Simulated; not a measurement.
Band-structure calculation, with input and output: Al3Ru2

The run: band-structure calculation of Al3Ru2 (I4/mmm, 5 atoms in the cell). Method and program: DFT PBE, scalar-relativistic, plane waves, PAW, no spin polarisation.

The structure derives from a Materials Project entry. Figures and captions count atoms from 1; the log counts them from 0 in places.

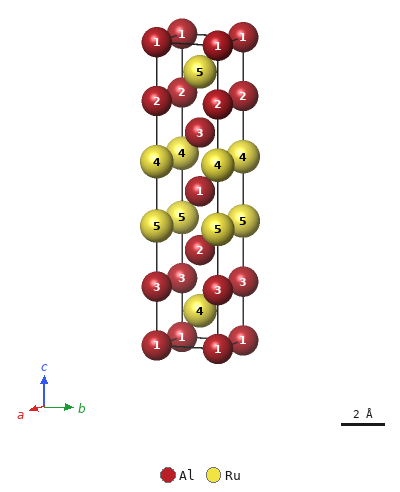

*The structure (spheres-only view of the cell 2 times as large as that of the calculation, set on its symmetry axes, seen slightly off an axis; atoms are numbered from 1 in the order of the input).*

### Results in brief

| quantity | value |
| --- | --- |
| outcome | converged |
| space group (tolerance 0.01 Å) | I4/mmm (139) |
| electrons treated | 41 |
| free energy | −13373.2864 eV |
| Fermi energy | 14.394 eV |
| gap on the k-point mesh | none (metallic) |
| pressure | 0.01 GPa |
| largest force (length of the vector) | 0.005 eV/Å |
| hardware | 1 thread of an Arm (aarch64) CPU, shared host |
| wall time | 2.4 min |
| peak memory | 1.4 GiB |

### The input
```yaml
crystal:
  lattice:
    - [-1.5507814592, 1.5507814592, 7.1797883451]
    - [1.5507814592, -1.5507814592, 7.1797883451]
    - [1.5507814592, 1.5507814592, -7.1797883451]
  atoms:
    - { symbol: Al, position: [0.0, 0.0, 0.0] }
    - { symbol: Al, position: [0.8061064483, 0.8061064483, 0.0] }
    - { symbol: Al, position: [0.1938935517, 0.1938935517, 0.0] }
    - { symbol: Ru, position: [0.6059854246, 0.6059854246, 0.0] }
    - { symbol: Ru, position: [0.3940145754, 0.3940145754, 0.0] }
basis:
  ecutwfc: 420
kpoints:
  mp_grid: { grid: [16, 16, 16] }
  band_path:
    path:
      - [[0.0, 0.0, 0.0], [0.0, 0.0, 0.5], [0.25, 0.25, 0.25], [0.0, 0.5, 0.0], [0.0, 0.0, 0.0], [0.5, 0.5, -0.5], [0.26166321, 0.73833679, -0.26166321]]
      - [[-0.26166321, 0.26166321, 0.26166321], [0.0, 0.0, 0.0]]
      - [[0.0, 0.0, 0.5], [-0.02332641, 0.02332641, 0.5]]
      - [[0.5, 0.5, -0.02332641], [0.5, 0.5, -0.5]]
    npoints: 14
hamiltonian:
  xc: pbe
scf:
  occupations: { method: gaussian, width: 0.1 }
  n_extra_bands: 12
output:
  forces: true
  stress: true
  eigenvalues: true
  populations: true
  dos: { projected: true, de: 0.02, nscf_kmesh: { grid: [24, 24, 24] } }
  bader: true
```

Command:
```bash
dft run input.yaml --threads 1 --pin off --max-ram 2560MiB --backend cpu --events-out ev --progress --plain --runs-dir out
```

### What the program printed
```
basis.fft_grid_basis auto: the FFT boxes are laid along the combinations [[1, 0, 1], [0, 1, 1], [0, 0, 1]] of the cell's own vectors, 3.102, 3.102 and 7.507 Å long. The dense box has 24×24×54 points. Along the cell's own vectors, as sized, it would have 54×54×54, 5.06 times as many. Of the 16 symmetry operations that the crystal satisfies within crystal.symmetry.tolerance (time reversal apart; of a slab, those that keep its plane) the dense box along the cell's own vectors carries 16, and the one as laid loses 12 of those. basis.fft_grid_basis: typed keeps the cell's own vectors: state it where this run's energies or levels are differenced outside the engine with another run's, or held beside a run that keeps those vectors.
scf.n_extra_bands = 12 over 21 filled bands (N_el = 41.0): the run solves 33 bands
Engine: dft, aarch64-unknown-linux-gnu
Pseudopotentials: kind: paw
Pseudopotential: Al, paw, valence charge 3, recommended cutoff 420 eV (normal), Al.paw
Pseudopotential: Ru, paw, valence charge 16, recommended cutoff 420 eV (normal), Ru.paw
Functional definition: PBE
  parameter kappa = 0.804
  parameter beta = 0.06672455060314922
  exchange = pbe_x(kappa = kappa, mu = beta*pi^2/3)
  correlation = pbe_c(beta = beta)
Crystal: 5 atoms, lattice volume = 69.067 Å³
Basis set: ecut = 420 eV, 1379 PW (Γ), FFT grids on a1+a3, a2+a3, a3, exchange–correlation on 48×48×108 points (8 copies of the dense FFT grid, shifted against one another)
Bands: 33, of which v1, the nominal top of the filled ones, is band 21 counted from 1 (20 counted from 0)
Symmetry: 16 space group operations
Space group: I4/mmm (ITA 139), of the structure as read, at distance tolerance 4.1e-5 Å
k-points: 349 of 4096
Non-local potential: Al, projectors of the file, l = 0: 2, l = 1: 2, l = 2: 1
Non-local potential: Ru, projectors of the file, l = 0: 3, l = 1: 2, l = 2: 2, l = 3: 1
PAW form: soft (Blöchl's): semilocal exchange-correlation on the pseudo side does not see the compensation charge
PAW one-centre angular grid: Al, 110 points (default); XC on 64 Gauss nodes
PAW one-centre angular grid: Ru, 590 points (default); XC on 64 Gauss nodes
Initial density: superposition of atomic densities (neutral atoms: chi_scale 0, normalization atom), corrected by the library's trained network
Initial wavefunctions: pseudopotential atomic-orbital guess
Functional: x = pbe(κ = 0.804, μ = 0.2195149727645171), c = pbe(β = 0.06672455060314922)
SCF iter   1: F=—  HF=-13373.291514 eV  |F-HF|=—  |Δ(HF+E_count)|=         —  Δρ=4.25e-3  dr2=2.79e-2  ethr=1.77e-3  ⟨swp⟩=5.4  Hψ=51491  notcnv=0  defer=466
preconditioner: auto → Kerker (q_TF=auto, 2.501 Å⁻¹)  [metal: Δε(μ)=0.003 eV  Ē_g=9.459 eV  σ=0.100 eV  W_gap=0.02  n_scr=20 (ndim 8)  ℏωp=22.3 eV  f_vac=0.000  D(μ)=1.22/eV (n_scr^D=4)]
SCF iter   2: F=—  HF=-13373.288366 eV  |F-HF|=—  |Δ(HF+E_count)|=   3.15e-3  Δρ=2.21e-3  dr2=1.06e-2  ethr=6.80e-5  ⟨swp⟩=1.0  Hψ=14316  notcnv=0  defer=662
SCF iter   3: F=—  HF=-13373.286548 eV  |F-HF|=—  |Δ(HF+E_count)|=   1.82e-3  Δρ=5.71e-4  dr2=5.76e-4  ethr=2.59e-5  ⟨swp⟩=2.3  Hψ=12589  notcnv=0  defer=662
SCF iter   4: F=—  HF=-13373.286432 eV  |F-HF|=—  |Δ(HF+E_count)|=   1.16e-4  Δρ=1.87e-4  dr2=3.52e-5  ethr=1.40e-6  ⟨swp⟩=2.1  Hψ=14137  notcnv=0  defer=662
SCF iter   5: F=—  HF=-13373.286407 eV  |F-HF|=—  |Δ(HF+E_count)|=   2.52e-5  Δρ=4.12e-5  dr2=1.67e-6  ethr=8.59e-8  ⟨swp⟩=2.1  Hψ=15048  notcnv=0  defer=662
SCF iter   6: F=-13373.286406 eV  HF=-13373.286406 eV  |F-HF|=2.19e-8  |Δ(HF+E_count)|=   4.75e-7  Δρ=9.97e-6  dr2=5.03e-8  ethr=2.44e-10  ⟨swp⟩=8.3  Hψ=62318  notcnv=0
SCF 1 converged in 6 iterations: F = -13373.286406 eV  dr2 = 5.03e-8
  greatest PAW one-centre occupation: 0.998 electrons in one spin orbital (limit 2), on the Ru atom at site 4 (counted from 0), in its partial waves of l = 0
NSCF: frozen V_eff on 130 k-points
NSCF: frozen V_eff on 1063 k-points
SCF converged after 6 iterations
Free energy (F): -13373.286406 eV
Harris-Foulkes:  -13373.286406 eV  (|F-HF|=2.19e-8)
Internal energy: -13373.280214 eV  (E = F + TS)
E sigma→0 (E₀):  -13373.283310 eV
Entropy (-TS):   -0.006192 eV (-1.238 meV/atom)
Fermi energy:    14.394067 eV
--- Per-component energies (eV) ---
  E_band       = -278.340299
  E_kinetic    = 1109.704239
  E_local      = -4117.814267  (includes V_loc(G=0)·N_el)
  E_nonlocal   = 718.690894
  E_hartree    = 1519.711751
  E_xc         = -504.731821
  E_vxc        = -571.133677  (∫ρ·V_xc dr)
  E_paw        = -8325.687726  (= ΣΔE_a)
  E_vpaw       = -457.216712  (= ΣTr[D̂ρ^β])
  E_aug_tail   = -0.000355  (compensation charges beyond the density's cutoff)
  E_ewald      = -3773.152929
  E_smearing   = -0.006192  (= −TS)
  E_closure    = 0.000000  (closes the sum)
  Σ components = -13373.286406   (vs F -13373.286406, Δ=0.00e0)
--- Forces (eV/Å), atoms counted from 1 ---
  atom   1  Al    -0.00000000     0.00000000    -0.00000000
  atom   2  Al     0.00000000     0.00000000    -0.00476533
  atom   3  Al     0.00000000     0.00000000     0.00476533
  atom   4  Ru     0.00000000     0.00000000     0.00029461
  atom   5  Ru     0.00000000     0.00000000    -0.00029461
  max |Σ_I F_I| component: 3.47e-18 eV/Å
--- Stress (GPa, compression-positive) ---
        0.015297       0.000000       0.000000
        0.000000       0.015297       0.000000
        0.000000      -0.000000       0.010509
  P = ⅓ Tr σ = 0.0137 GPa (0.137 kbar)
--- Band table (eV; the first three rows and the last of 349) ---
  k-point 0: bands = ["-57.4719", "-57.4658", "-27.5278", "-27.4757", "-27.4757", "-27.4685", "-27.4685", "-27.4413", "4.1908", "7.0938", "7.3317", "10.7994", "11.0671", "11.3207", "12.9735", "13.0517", "13.0517", "13.5451", "13.5451", "14.1521", "14.2848", "17.6868", "18.9745", "19.6987", "19.6987", "20.2702", "20.2702", "20.5370", "22.5341", "23.4425", "25.0964", "25.0964", "25.1653"]
  k-point 1: bands = ["-57.4711", "-57.4650", "-27.5265", "-27.4809", "-27.4805", "-27.4735", "-27.4732", "-27.4403", "4.3213", "7.1738", "7.4738", "10.8517", "11.1132", "11.3545", "12.9242", "12.9349", "13.0956", "13.4392", "13.4978", "13.9761", "14.1340", "17.8563", "18.9100", "19.0427", "19.3251", "20.0241", "20.0303", "21.5508", "22.7351", "24.0978", "24.5921", "25.0690", "25.5264"]
  k-point 2: bands = ["-57.4690", "-57.4630", "-27.5229", "-27.4957", "-27.4942", "-27.4878", "-27.4868", "-27.4374", "4.7058", "7.4069", "7.8832", "10.9996", "11.2465", "11.4309", "12.6291", "12.7986", "13.1845", "13.2089", "13.3494", "13.5010", "13.7350", "18.0505", "18.1196", "18.9044", "19.2098", "19.4839", "19.6298", "22.8878", "23.0631", "23.8258", "25.0379", "25.0863", "25.5503"]
  k-point 348: bands = ["-57.4718", "-57.4658", "-27.5262", "-27.4757", "-27.4757", "-27.4684", "-27.4684", "-27.4429", "4.6474", "5.4573", "9.2305", "10.4025", "10.9751", "11.4305", "12.5211", "12.8337", "12.8337", "13.8814", "13.8814", "14.1678", "14.2684", "16.7001", "18.6253", "18.6253", "20.1008", "21.3914", "22.4416", "22.4416", "23.0124", "23.0124", "23.2082", "23.5017", "24.2841"]
--- Löwdin populations: 5 sites ---
  site symbol       q [e]
     0     Al      2.9101
     1     Al      2.8605
     2     Al      2.8605
     3     Ru     16.0663
     4     Ru     16.0663
  spilling = 0.005763 (of n_electrons = 41.000000)
--- Bader charges: 5 sites ---
  site symbol  charge [e]  shift [e]
     0     Al      1.7486     0.0003
     1     Al      1.6956     0.0001
     2     Al      1.6956     0.0001
     3     Ru     -2.5699     0.0003
     4     Ru     -2.5699     0.0003
  estimated error of the sums over rays = 4.6e-4 e
```

### File populations.tsv
```
# site	symbol	l	j	q
# orbitals = lowdin
# n_electrons = 41.000000
# spilling = 0.005763
0	Al	0_3S	-	0.804570
0	Al	1_3P	-	2.105490
1	Al	0_3S	-	0.764334
1	Al	1_3P	-	2.096151
2	Al	0_3S	-	0.764334
2	Al	1_3P	-	2.096151
3	Ru	0_4S	-	1.912787
3	Ru	0_5S	-	0.480271
3	Ru	1_4P	-	5.980321
3	Ru	2_4D	-	7.692969
4	Ru	0_4S	-	1.912787
4	Ru	0_5S	-	0.480271
4	Ru	1_4P	-	5.980321
4	Ru	2_4D	-	7.692969
```

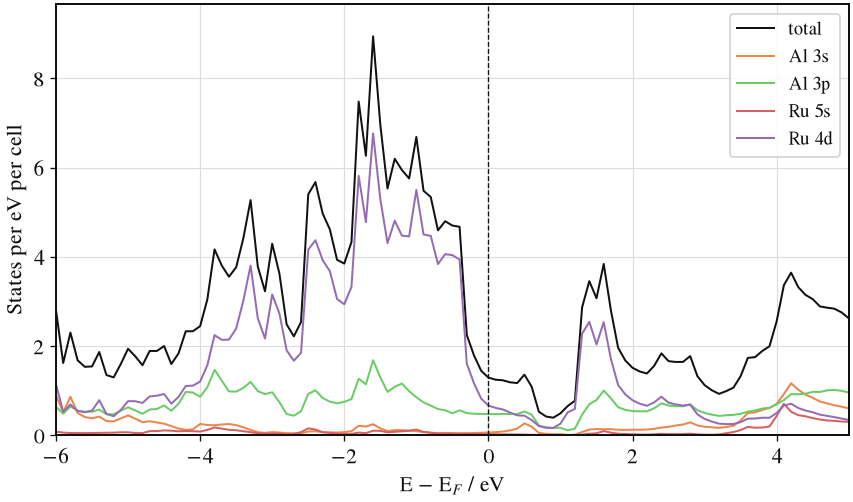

*Density of states (projected on Löwdin-orthogonalised atomic shells), with energies from the Fermi level.*

There are states at the Fermi level: a metal at this level of theory.

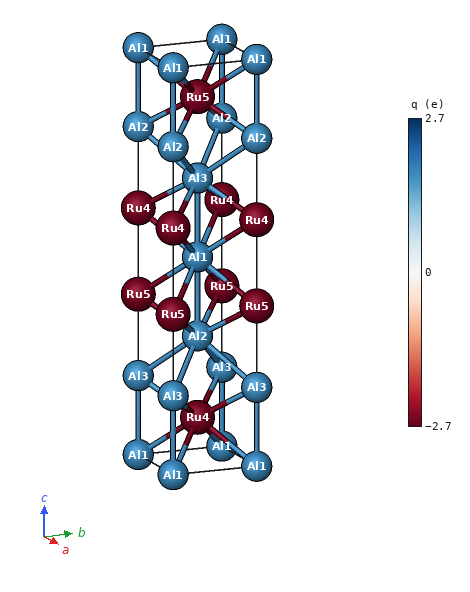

*Bader charges, as the colour of each atom (ball-and-stick view of the cell 2 times as large as that of the calculation, set on its symmetry axes, seen slightly off an axis; atoms are numbered from 1 in the order of the input).*

By element: Al +1.70 to +1.75 and Ru −2.57 e.
